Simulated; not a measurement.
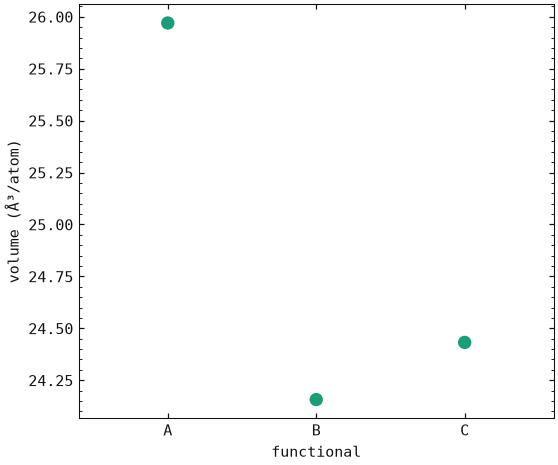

The picture above shows the volume by functional for NaIn, space group Fd-3m (No. 227). The labels are replaced by letters. In alphabetical order the cases are: PBE; PBE+D3(BJ); PBEsol.

Cell as given: a = 5.185 Å, b = 5.185 Å, c = 5.185 Å, α = 60.00°, β = 60.00°, γ = 60.00°; 4 atoms.

Method: volume and cell lengths of one structure relaxed by several density functionals; plane waves with PAW datasets, Γ-centred k mesh. All runs: no spin polarisation.

- occupations: Gaussian
- smearing width: 0.1 eV

The space group named is that of the starting cell.

**Which letter stands for which functional?**

A: PBE (26.0 Å³/atom); B: PBE+D3(BJ) (24.2 Å³/atom); C: PBEsol (24.4 Å³/atom).

Run times: 3 of the runs behind this (inputs of 4 atoms) took 34 to 39 s of wall time each, on one thread of Arm Neoverse V1 (where recorded). Some hosts were shared with other jobs. The program was a development build.
